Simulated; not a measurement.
Run report: GaN, geometry relaxation (part 1 of 3)

- system: GaN (slab, 8 atoms in the cell)
- method: DFT PBEsol, scalar-relativistic, plane waves, PAW, no spin polarisation

The structure derives from an entry of the Crystallography Open Database. The input holds or restrains some coordinates. It belongs to a series of runs on one base structure; here: clean slab, lower half held.

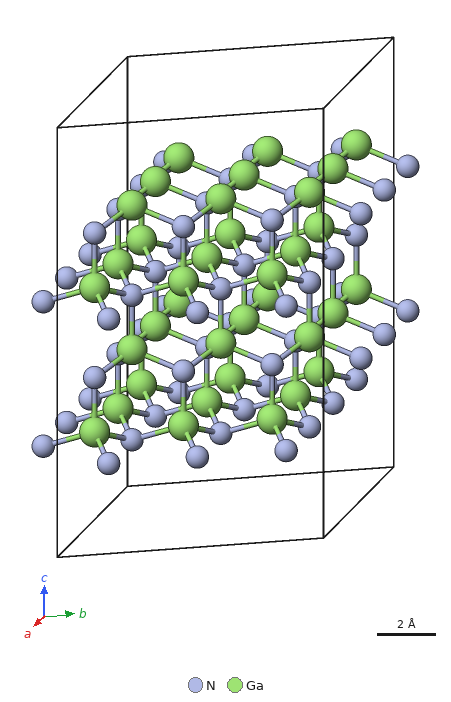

**Figure 1.** The input geometry (ball-and-stick view of the 3 × 3 repeat of the cell, with the vacuum cut short, seen slightly off an axis; bonded neighbours outside the cell are drawn too). An atom can appear more than once, as a periodic image.

**Input file**
```yaml
crystal:
  lattice:
    - [3.1825784893, 0.0, 0.0]
    - [-1.5912892447, 2.7561938213, 0.0]
    - [0.0, 0.0, 25.4179595791]
  atoms:
    - { symbol: "N", position: [0.3333333333, 0.6666666667, 0.3344092186] }
    - { symbol: Ga, position: [0.6666666667, 0.3333333333, 0.3595812022] }
    - { symbol: "N", position: [0.6666666667, 0.3333333333, 0.4364124116] }
    - { symbol: Ga, position: [0.3333333333, 0.6666666667, 0.4615843953] }
    - { symbol: "N", position: [0.3333333333, 0.6666666667, 0.5384156047] }
    - { symbol: Ga, position: [0.6666666667, 0.3333333333, 0.5635875884] }
    - { symbol: "N", position: [0.6666666667, 0.3333333333, 0.6404187978] }
    - { symbol: Ga, position: [0.3333333333, 0.6666666667, 0.6655907814] }
basis:
  ecutwfc: 420
kpoints:
  mp_grid: { grid: [9, 9, 1] }
hamiltonian:
  xc: pbesol
scf:
  occupations: { method: gaussian, width: 0.05 }
output:
  forces: true
  eigenvalues: true
  write_density: true
  write_potential: true
  elf: true
  volumetric_format: npy
relax:
  adjacent_minimum: "off"
  f_tol: 0.03
  max_steps: 70
  constraints: [{ sites: [0, 1, 2, 3] }]
efield:
  axis: 3
  dipole_correction: true
  ramp_width: 0.04
```

Hardware: 4 threads of Intel Xeon (Sapphire Rapids), 192 GiB of memory available, shared host.

Launch command:
```bash
dft run input.yaml --threads 4 --pin off --max-ram 10240MiB --backend cpu --events-out ev --progress --plain --runs-dir out
```

**The program's output**
```
Engine: dft, x86_64-unknown-linux-gnu
Pseudopotentials: kind: paw
Pseudopotential: N, paw, valence charge 5, recommended cutoff 420 eV (normal), N.paw
Pseudopotential: Ga, paw, valence charge 13, recommended cutoff 420 eV (normal), Ga.paw
Functional definition: PBEsol
  exchange = pbesol_x
  correlation = pbesol_c
Crystal: 8 atoms, lattice volume = 222.961 Å³
Basis set: ecut = 420 eV, 4393 PW (Γ), exchange–correlation on 48×48×360 points (8 copies of the dense FFT grid, shifted against one another)
Bands: 44, of which v1, the nominal top of the filled ones, is band 36 counted from 1 (35 counted from 0)
Symmetry: 6 space group operations
Space group: P3m1 (ITA 156), of the structure as read, at distance tolerance 6.1e-5 Å
k-points: 12 of 81 (time reversal used)
Non-local potential: N, projectors of the file, l = 0: 2, l = 1: 2, l = 2: 1
Non-local potential: Ga, projectors of the file, l = 0: 2, l = 1: 2, l = 2: 3, l = 3: 1
PAW form: soft (Blöchl's): semilocal exchange-correlation on the pseudo side does not see the compensation charge
PAW frozen core: N, regenerated for the run's functional, and the local potential with it (the file was generated under x = pbe(κ = 0.804, μ = 0.2195149727645171), c = pbe(β = 0.06672455060314922))
PAW frozen core: Ga, regenerated for the run's functional, and the local potential with it (the file was generated under x = pbe(κ = 0.804, μ = 0.2195149727645171), c = pbe(β = 0.06672455060314922))
PAW one-centre angular grid: N, 110 points (default); XC on 64 Gauss nodes
PAW one-centre angular grid: Ga, 590 points (default); XC on 64 Gauss nodes
Initial density: superposition of atomic densities (neutral atoms: chi_scale 0, normalization atom), corrected by the library's trained network
Initial wavefunctions: pseudopotential atomic-orbital guess
Functional: x = pbesol(κ = 0.804, μ = 0.12345679012345678), c = pbesol(β = 0.046)
SCF iter   1: F=—  HF=-16487.792876 eV  |F-HF|=—  |Δ(HF+E_count)|=         —  Δρ=8.58e-3  dr2=3.95e-1  ethr=1.77e-3  p=0.174 e·Å  D=1.41e-1 V/Å  ΔV_dip=-3.59 eV  dr2_dipole=1.43e-1  V_vac-E_F(+/−)=3.82/7.41 eV  ⟨swp⟩=7.1  Hψ=2377  notcnv=0  defer=13
efield: sawtooth ramp at fractional position 0.9800 (placed from the atoms, in the widest stretch of the axis that holds none; the zero of the levels goes with the place), width 0.0400; the density the first Hamiltonian is built on has a dipole p = 0.174 e·Å; the dipole correction subtracts the counter field D = 1.41e-1 V/Å, which shifts the + side's vacuum level by -3.59 eV against the − side's; the planar-averaged density in the ramp window peaks in size at 9.9e-6 e/Å³
preconditioner: auto → LDOS  [metal: Δε(μ)=0.020 eV  Ē_g=15.450 eV  σ=0.050 eV  W_gap=0.23  n_scr=18 (ndim 8)  ℏωp=21.1 eV  f_vac=0.545  D(μ)=11.54/eV (n_scr^D=126)  β→1.0]
SCF iter   2: F=—  HF=-16487.763359 eV  |F-HF|=—  |Δ(HF+E_count)|=   2.95e-2  Δρ=4.73e-3  dr2=2.85e-1  ethr=5.49e-4  p=0.167 e·Å  D=1.36e-1 V/Å  ΔV_dip=-3.45 eV  dr2_dipole=1.49e-1  V_vac-E_F(+/−)=4.09/7.54 eV  ⟨swp⟩=2.7  Hψ=894  notcnv=0  defer=30
SCF iter   3: F=—  HF=-16487.759468 eV  |F-HF|=—  |Δ(HF+E_count)|=   3.89e-3  Δρ=3.06e-3  dr2=3.19e-2  ethr=3.96e-4  p=0.167 e·Å  D=1.36e-1 V/Å  ΔV_dip=-3.45 eV  dr2_dipole=5.55e-3  V_vac-E_F(+/−)=4.10/7.55 eV  ⟨swp⟩=2.0  Hψ=561  notcnv=0  defer=30
SCF iter   4: F=—  HF=-16487.760344 eV  |F-HF|=—  |Δ(HF+E_count)|=   8.76e-4  Δρ=2.35e-3  dr2=2.08e-2  ethr=4.43e-5  p=0.165 e·Å  D=1.34e-1 V/Å  ΔV_dip=-3.41 eV  dr2_dipole=3.32e-3  V_vac-E_F(+/−)=4.18/7.59 eV  ⟨swp⟩=2.0  Hψ=637  notcnv=0  defer=30
SCF iter   5: F=—  HF=-16487.759683 eV  |F-HF|=—  |Δ(HF+E_count)|=   6.60e-4  Δρ=1.48e-3  dr2=7.48e-3  ethr=2.89e-5  p=0.164 e·Å  D=1.33e-1 V/Å  ΔV_dip=-3.39 eV  dr2_dipole=3.35e-4  V_vac-E_F(+/−)=4.24/7.63 eV  ⟨swp⟩=2.1  Hψ=598  notcnv=0  defer=30
SCF iter   6: F=—  HF=-16487.760442 eV  |F-HF|=—  |Δ(HF+E_count)|=   7.58e-4  Δρ=1.05e-3  dr2=3.96e-3  ethr=1.04e-5  p=0.165 e·Å  D=1.34e-1 V/Å  ΔV_dip=-3.41 eV  dr2_dipole=4.06e-4  V_vac-E_F(+/−)=4.24/7.65 eV  ⟨swp⟩=2.3  Hψ=806  notcnv=0  defer=30
SCF iter   7: F=—  HF=-16487.760635 eV  |F-HF|=—  |Δ(HF+E_count)|=   1.93e-4  Δρ=8.33e-4  dr2=5.97e-3  ethr=5.49e-6  p=0.166 e·Å  D=1.35e-1 V/Å  ΔV_dip=-3.42 eV  dr2_dipole=3.02e-3  V_vac-E_F(+/−)=4.22/7.65 eV  ⟨swp⟩=2.2  Hψ=834  notcnv=0  defer=30
SCF iter   8: F=—  HF=-16487.760676 eV  |F-HF|=—  |Δ(HF+E_count)|=   4.16e-5  Δρ=3.12e-4  dr2=5.42e-4  ethr=5.49e-6  p=0.166 e·Å  D=1.35e-1 V/Å  ΔV_dip=-3.43 eV  dr2_dipole=8.66e-6  V_vac-E_F(+/−)=4.21/7.64 eV  ⟨swp⟩=2.2  Hψ=821  notcnv=0  defer=30
SCF iter   9: F=—  HF=-16487.760694 eV  |F-HF|=—  |Δ(HF+E_count)|=   1.71e-5  Δρ=1.77e-4  dr2=1.67e-4  ethr=7.53e-7  p=0.166 e·Å  D=1.35e-1 V/Å  ΔV_dip=-3.43 eV  dr2_dipole=1.60e-5  V_vac-E_F(+/−)=4.20/7.63 eV  ⟨swp⟩=2.1  Hψ=904  notcnv=0  defer=30
SCF iter  10: F=—  HF=-16487.760688 eV  |F-HF|=—  |Δ(HF+E_count)|=   5.20e-6  Δρ=1.30e-4  dr2=2.51e-4  ethr=2.32e-7  p=0.166 e·Å  D=1.35e-1 V/Å  ΔV_dip=-3.42 eV  dr2_dipole=1.35e-4  V_vac-E_F(+/−)=4.20/7.63 eV  ⟨swp⟩=2.1  Hψ=877  notcnv=0  defer=30
SCF iter  11: F=—  HF=-16487.760685 eV  |F-HF|=—  |Δ(HF+E_count)|=   3.66e-6  Δρ=8.41e-5  dr2=4.75e-5  ethr=2.32e-7  p=0.166 e·Å  D=1.34e-1 V/Å  ΔV_dip=-3.42 eV  dr2_dipole=7.33e-6  V_vac-E_F(+/−)=4.20/7.62 eV  ⟨swp⟩=1.0  Hψ=498  notcnv=0  defer=30
SCF iter  12: F=-16487.760678 eV  HF=-16487.760686 eV  |F-HF|=7.85e-6  |Δ(HF+E_count)|=   1.70e-6  Δρ=4.11e-5  dr2=1.21e-5  ethr=3.12e-8  p=0.166 e·Å  D=1.34e-1 V/Å  ΔV_dip=-3.42 eV  dr2_dipole=1.36e-8  V_vac-E_F(+/−)=4.20/7.62 eV  ⟨swp⟩=23.8  Hψ=6275  notcnv=0
SCF 1 converged in 12 iterations: F = -16487.760678 eV  dr2 = 1.21e-5
  greatest PAW one-centre occupation: 0.995 electrons in one spin orbital (limit 2), on the Ga atom at site 3 (counted from 0), in its partial waves of l = 2
relax step   1: F+E_penalty+E_count = -16487.76067850 eV  Δ(F+E_penalty+E_count) = +0.000e0 eV  max|allowed force component| = 1.065e0 eV/Å  Δτ_max = 0.0000 Å  (12 SCF iters, dr2 threshold 2.25e-5 eV, accepted)
Initial density: handed on by an earlier stage of this run
Initial wavefunctions: those handed on with the density
iter 1 solved again at ethr=4.27e-4 eV; its pass at ethr=3.10e-3 eV (dr2=3.07e-1 eV) is discarded
SCF iter   1: F=—  HF=-16487.793831 eV  |F-HF|=—  |Δ(HF+E_count)|=         —  Δρ=3.55e-3  dr2=3.06e-1  ethr=4.27e-4  p=0.166 e·Å  D=1.34e-1 V/Å  ΔV_dip=-3.42 eV  dr2_dipole=1.87e-1  V_vac-E_F(+/−)=4.20/7.61 eV  ⟨swp⟩=1.1  Hψ=1405  notcnv=0  defer=30
efield: sawtooth ramp at fractional position 0.9800 (handed on by an earlier solve), width 0.0400; the density the first Hamiltonian is built on has a dipole p = 0.166 e·Å; the dipole correction subtracts the counter field D = 1.34e-1 V/Å, which shifts the + side's vacuum level by -3.42 eV against the − side's; the planar-averaged density in the ramp window peaks in size at 9.3e-6 e/Å³
preconditioner: auto → LDOS  [metal: Δε(μ)=0.015 eV  Ē_g=15.487 eV  σ=0.050 eV  W_gap=0.17  n_scr=18 (ndim 8)  ℏωp=21.1 eV  f_vac=0.545  D(μ)=9.35/eV (n_scr^D=100)  β→1.0]
SCF iter   2: F=—  HF=-16487.788136 eV  |F-HF|=—  |Δ(HF+E_count)|=   5.69e-3  Δρ=2.23e-3  dr2=1.35e-1  ethr=4.25e-4  p=0.170 e·Å  D=1.38e-1 V/Å  ΔV_dip=-3.50 eV  dr2_dipole=8.12e-2  V_vac-E_F(+/−)=4.13/7.63 eV  ⟨swp⟩=2.2  Hψ=533  notcnv=0  defer=30
SCF iter   3: F=—  HF=-16487.790419 eV  |F-HF|=—  |Δ(HF+E_count)|=   2.28e-3  Δρ=7.72e-4  dr2=1.18e-2  ethr=1.88e-4  p=0.168 e·Å  D=1.36e-1 V/Å  ΔV_dip=-3.47 eV  dr2_dipole=6.65e-3  V_vac-E_F(+/−)=4.16/7.62 eV  ⟨swp⟩=1.8  Hψ=530  notcnv=0  defer=30
SCF iter   4: F=—  HF=-16487.790364 eV  |F-HF|=—  |Δ(HF+E_count)|=   5.50e-5  Δρ=3.22e-4  dr2=9.63e-4  ethr=1.64e-5  p=0.169 e·Å  D=1.37e-1 V/Å  ΔV_dip=-3.48 eV  dr2_dipole=8.59e-5  V_vac-E_F(+/−)=4.15/7.63 eV  ⟨swp⟩=1.3  Hψ=518  notcnv=0  defer=30
SCF iter   5: F=—  HF=-16487.790364 eV  |F-HF|=—  |Δ(HF+E_count)|=   1.84e-8  Δρ=2.13e-4  dr2=4.93e-4  ethr=1.34e-6  p=0.169 e·Å  D=1.37e-1 V/Å  ΔV_dip=-3.49 eV  dr2_dipole=2.60e-5  V_vac-E_F(+/−)=4.15/7.63 eV  ⟨swp⟩=2.0  Hψ=810  notcnv=0  defer=30
SCF iter   6: F=—  HF=-16487.790331 eV  |F-HF|=—  |Δ(HF+E_count)|=   3.28e-5  Δρ=1.80e-4  dr2=2.31e-4  ethr=6.84e-7  p=0.169 e·Å  D=1.37e-1 V/Å  ΔV_dip=-3.49 eV  dr2_dipole=4.45e-5  V_vac-E_F(+/−)=4.15/7.64 eV  ⟨swp⟩=1.3  Hψ=518  notcnv=0  defer=30
SCF iter   7: F=-16487.790329 eV  HF=-16487.790347 eV  |F-HF|=1.79e-5  |Δ(HF+E_count)|=   1.53e-5  Δρ=9.81e-5  dr2=3.62e-5  ethr=9.84e-8  p=0.169 e·Å  D=1.37e-1 V/Å  ΔV_dip=-3.49 eV  dr2_dipole=1.54e-6  V_vac-E_F(+/−)=4.15/7.64 eV  ⟨swp⟩=20.5  Hψ=6500  notcnv=0
SCF 2 converged in 7 iterations: F = -16487.790329 eV  dr2 = 3.62e-5
relax step   2: F+E_penalty+E_count = -16487.79032883 eV  Δ(F+E_penalty+E_count) = -2.965e-2 eV  max|allowed force component| = 6.533e-1 eV/Å  Δτ_max = 0.0156 Å  (7 SCF iters, dr2 threshold 7.08e-5 eV, accepted)
iter 1 solved again at ethr=1.74e-3 eV; its pass at ethr=3.10e-3 eV (dr2=1.25e0 eV) is discarded
SCF iter   1: F=—  HF=-16487.852948 eV  |F-HF|=—  |Δ(HF+E_count)|=         —  Δρ=7.91e-3  dr2=1.23e0  ethr=1.74e-3  p=0.169 e·Å  D=1.37e-1 V/Å  ΔV_dip=-3.49 eV  dr2_dipole=7.06e-1  V_vac-E_F(+/−)=4.13/7.62 eV  ⟨swp⟩=1.0  Hψ=1537  notcnv=0  defer=29
efield: sawtooth ramp at fractional position 0.9800 (handed on by an earlier solve), width 0.0400; the density the first Hamiltonian is built on has a dipole p = 0.169 e·Å; the dipole correction subtracts the counter field D = 1.37e-1 V/Å, which shifts the + side's vacuum level by -3.49 eV against the − side's; the planar-averaged density in the ramp window peaks in size at 1.1e-5 e/Å³
preconditioner: auto → LDOS  [insulator: Δε(μ)=0.200 eV  Ē_g=15.490 eV  σ=0.050 eV  W_gap=0.53  n_scr=18 (ndim 8)  ℏωp=21.1 eV  f_vac=0.544  D(μ)=9.32/eV (n_scr^D=100)  ε∞_Penn≈2.9  β→1.0]
SCF iter   2: F=—  HF=-16487.821985 eV  |F-HF|=—  |Δ(HF+E_count)|=   3.10e-2  Δρ=4.56e-3  dr2=4.18e-1  ethr=1.70e-3  p=0.173 e·Å  D=1.41e-1 V/Å  ΔV_dip=-3.58 eV  dr2_dipole=2.50e-1  V_vac-E_F(+/−)=4.07/7.64 eV  ⟨swp⟩=2.2  Hψ=559  notcnv=0  defer=29
SCF iter   3: F=—  HF=-16487.828608 eV  |F-HF|=—  |Δ(HF+E_count)|=   6.62e-3  Δρ=3.46e-3  dr2=5.59e-2  ethr=5.81e-4  p=0.178 e·Å  D=1.44e-1 V/Å  ΔV_dip=-3.67 eV  dr2_dipole=1.20e-2  V_vac-E_F(+/−)=3.99/7.66 eV  ⟨swp⟩=2.3  Hψ=665  notcnv=0  defer=29
SCF iter   4: F=—  HF=-16487.821869 eV  |F-HF|=—  |Δ(HF+E_count)|=   6.74e-3  Δρ=1.66e-3  dr2=4.12e-2  ethr=7.77e-5  p=0.178 e·Å  D=1.44e-1 V/Å  ΔV_dip=-3.67 eV  dr2_dipole=2.11e-2  V_vac-E_F(+/−)=3.99/7.66 eV  ⟨swp⟩=2.3  Hψ=930  notcnv=0  defer=29
SCF iter   5: F=—  HF=-16487.822461 eV  |F-HF|=—  |Δ(HF+E_count)|=   5.92e-4  Δρ=7.49e-4  dr2=5.41e-3  ethr=5.72e-5  p=0.179 e·Å  D=1.46e-1 V/Å  ΔV_dip=-3.70 eV  dr2_dipole=1.34e-4  V_vac-E_F(+/−)=3.97/7.67 eV  ⟨swp⟩=1.6  Hψ=515  notcnv=0  defer=29
SCF iter   6: F=—  HF=-16487.822302 eV  |F-HF|=—  |Δ(HF+E_count)|=   1.59e-4  Δρ=5.77e-4  dr2=3.94e-3  ethr=7.51e-6  p=0.180 e·Å  D=1.46e-1 V/Å  ΔV_dip=-3.71 eV  dr2_dipole=3.38e-4  V_vac-E_F(+/−)=3.96/7.67 eV  ⟨swp⟩=1.8  Hψ=644  notcnv=0  defer=29
SCF iter   7: F=—  HF=-16487.822362 eV  |F-HF|=—  |Δ(HF+E_count)|=   6.07e-5  Δρ=5.63e-4  dr2=2.41e-3  ethr=5.47e-6  p=0.180 e·Å  D=1.46e-1 V/Å  ΔV_dip=-3.72 eV  dr2_dipole=8.30e-4  V_vac-E_F(+/−)=3.96/7.68 eV  ⟨swp⟩=1.9  Hψ=634  notcnv=0  defer=29
SCF iter   8: F=—  HF=-16487.822322 eV  |F-HF|=—  |Δ(HF+E_count)|=   4.01e-5  Δρ=1.63e-4  dr2=5.18e-4  ethr=3.35e-6  p=0.181 e·Å  D=1.47e-1 V/Å  ΔV_dip=-3.73 eV  dr2_dipole=2.27e-4  V_vac-E_F(+/−)=3.95/7.68 eV  ⟨swp⟩=2.0  Hψ=659  notcnv=0  defer=29
SCF iter   9: F=—  HF=-16487.822347 eV  |F-HF|=—  |Δ(HF+E_count)|=   2.44e-5  Δρ=3.03e-4  dr2=1.34e-3  ethr=7.20e-7  p=0.181 e·Å  D=1.47e-1 V/Å  ΔV_dip=-3.72 eV  dr2_dipole=7.99e-4  V_vac-E_F(+/−)=3.96/7.69 eV  ⟨swp⟩=1.5  Hψ=545  notcnv=0  defer=29  recentre
SCF iter  10: F=—  HF=-16487.822327 eV  |F-HF|=—  |Δ(HF+E_count)|=   1.92e-5  Δρ=9.55e-5  dr2=2.92e-5  ethr=7.20e-7  p=0.181 e·Å  D=1.47e-1 V/Å  ΔV_dip=-3.73 eV  dr2_dipole=8.04e-7  V_vac-E_F(+/−)=3.96/7.69 eV  ⟨swp⟩=1.2  Hψ=508  notcnv=0  defer=29
SCF iter  11: F=-16487.822337 eV  HF=-16487.822339 eV  |F-HF|=2.81e-6  |Δ(HF+E_count)|=   1.19e-5  Δρ=4.91e-5  dr2=6.98e-6  ethr=3.71e-8  p=0.180 e·Å  D=1.46e-1 V/Å  ΔV_dip=-3.72 eV  dr2_dipole=2.20e-6  V_vac-E_F(+/−)=3.97/7.69 eV  ⟨swp⟩=24.2  Hψ=6410  notcnv=0
SCF 3 converged in 11 iterations: F = -16487.822337 eV  dr2 = 6.98e-6
  greatest PAW one-centre occupation: 0.996 electrons in one spin orbital (limit 2), on the Ga atom at site 3 (counted from 0), in its partial waves of l = 2
relax step   3: F+E_penalty+E_count = -16487.82233661 eV  Δ(F+E_penalty+E_count) = -3.201e-2 eV  max|allowed force component| = 1.421e-1 eV/Å  Δτ_max = 0.0658 Å  (11 SCF iters, dr2 threshold 2.67e-5 eV, accepted)
SCF iter   1: F=—  HF=-16487.824016 eV  |F-HF|=—  |Δ(HF+E_count)|=         —  Δρ=1.86e-3  dr2=7.22e-2  ethr=1.05e-3  p=0.180 e·Å  D=1.46e-1 V/Å  ΔV_dip=-3.72 eV  dr2_dipole=4.32e-2  V_vac-E_F(+/−)=3.96/7.69 eV  ⟨swp⟩=2.0  Hψ=778  notcnv=0  defer=32
efield: sawtooth ramp at fractional position 0.9800 (handed on by an earlier solve), width 0.0400; the density the first Hamiltonian is built on has a dipole p = 0.180 e·Å; the dipole correction subtracts the counter field D = 1.46e-1 V/Å, which shifts the + side's vacuum level by -3.72 eV against the − side's; the planar-averaged density in the ramp window peaks in size at 1.1e-5 e/Å³
preconditioner: auto → LDOS  [metal: Δε(μ)=0.026 eV  Ē_g=15.421 eV  σ=0.050 eV  W_gap=0.28  n_scr=18 (ndim 8)  ℏωp=21.1 eV  f_vac=0.545  D(μ)=7.28/eV (n_scr^D=60)  β→1.0]
SCF iter   2: F=—  HF=-16487.823430 eV  |F-HF|=—  |Δ(HF+E_count)|=   5.86e-4  Δρ=2.89e-3  dr2=2.83e-1  ethr=1.00e-4  p=0.184 e·Å  D=1.49e-1 V/Å  ΔV_dip=-3.80 eV  dr2_dipole=1.76e-1  V_vac-E_F(+/−)=3.90/7.70 eV  ⟨swp⟩=1.5  Hψ=647  notcnv=0  defer=33
SCF iter   3: F=—  HF=-16487.823052 eV  |F-HF|=—  |Δ(HF+E_count)|=   3.78e-4  Δρ=5.59e-4  dr2=6.71e-3  ethr=1.00e-4  p=0.182 e·Å  D=1.47e-1 V/Å  ΔV_dip=-3.74 eV  dr2_dipole=3.94e-3  V_vac-E_F(+/−)=3.94/7.69 eV  ⟨swp⟩=1.5  Hψ=515  notcnv=0  defer=33
SCF iter   4: F=—  HF=-16487.822978 eV  |F-HF|=—  |Δ(HF+E_count)|=   7.35e-5  Δρ=2.91e-4  dr2=1.39e-3  ethr=9.32e-6  p=0.182 e·Å  D=1.48e-1 V/Å  ΔV_dip=-3.75 eV  dr2_dipole=7.54e-4  V_vac-E_F(+/−)=3.94/7.69 eV  ⟨swp⟩=1.5  Hψ=503  notcnv=0  defer=33
SCF iter   5: F=—  HF=-16487.822958 eV  |F-HF|=—  |Δ(HF+E_count)|=   2.01e-5  Δρ=1.46e-4  dr2=1.76e-4  ethr=1.94e-6  p=0.182 e·Å  D=1.48e-1 V/Å  ΔV_dip=-3.75 eV  dr2_dipole=5.06e-5  V_vac-E_F(+/−)=3.94/7.69 eV  ⟨swp⟩=2.0  Hψ=553  notcnv=0  defer=33
SCF iter   6: F=—  HF=-16487.822884 eV  |F-HF|=—  |Δ(HF+E_count)|=   7.42e-5  Δρ=7.20e-5  dr2=7.29e-5  ethr=2.44e-7  p=0.182 e·Å  D=1.48e-1 V/Å  ΔV_dip=-3.75 eV  dr2_dipole=2.12e-5  V_vac-E_F(+/−)=3.94/7.69 eV  ⟨swp⟩=1.9  Hψ=830  notcnv=0  defer=33
SCF iter   7: F=—  HF=-16487.822881 eV  |F-HF|=—  |Δ(HF+E_count)|=   3.21e-6  Δρ=3.98e-5  dr2=2.33e-5  ethr=1.01e-7  p=0.182 e·Å  D=1.48e-1 V/Å  ΔV_dip=-3.75 eV  dr2_dipole=7.23e-6  V_vac-E_F(+/−)=3.94/7.69 eV  ⟨swp⟩=2.0  Hψ=677  notcnv=0  defer=33
SCF iter   8: F=—  HF=-16487.822883 eV  |F-HF|=—  |Δ(HF+E_count)|=   2.65e-6  Δρ=2.69e-5  dr2=3.16e-6  ethr=3.24e-8  p=0.182 e·Å  D=1.48e-1 V/Å  ΔV_dip=-3.75 eV  dr2_dipole=2.36e-7  V_vac-E_F(+/−)=3.94/7.69 eV  ⟨swp⟩=2.0  Hψ=529  notcnv=0  defer=33
SCF iter   9: F=—  HF=-16487.822885 eV  |F-HF|=—  |Δ(HF+E_count)|=   1.76e-6  Δρ=3.01e-5  dr2=9.29e-6  ethr=1.75e-9  p=0.182 e·Å  D=1.48e-1 V/Å  ΔV_dip=-3.75 eV  dr2_dipole=5.54e-6  V_vac-E_F(+/−)=3.94/7.69 eV  ⟨swp⟩=20.1  Hψ=5558  notcnv=0  recentre
SCF iter  10: F=—  HF=-16487.822886 eV  |F-HF|=—  |Δ(HF+E_count)|=   9.14e-7  Δρ=2.22e-5  dr2=6.17e-6  ethr=4.39e-9  p=0.182 e·Å  D=1.48e-1 V/Å  ΔV_dip=-3.75 eV  dr2_dipole=3.70e-6  V_vac-E_F(+/−)=3.94/7.69 eV  ⟨swp⟩=2.0  Hψ=551  notcnv=0
SCF iter  11: F=-16487.822887 eV  HF=-16487.822887 eV  |F-HF|=3.90e-7  |Δ(HF+E_count)|=   3.92e-7  Δρ=6.94e-6  dr2=9.76e-8  ethr=1.75e-9  p=0.182 e·Å  D=1.48e-1 V/Å  ΔV_dip=-3.75 eV  dr2_dipole=2.66e-9  V_vac-E_F(+/−)=3.94/7.69 eV  ⟨swp⟩=13.7  Hψ=4778  notcnv=0
SCF 4 converged in 11 iterations: F = -16487.822887 eV  dr2 = 9.76e-8
```
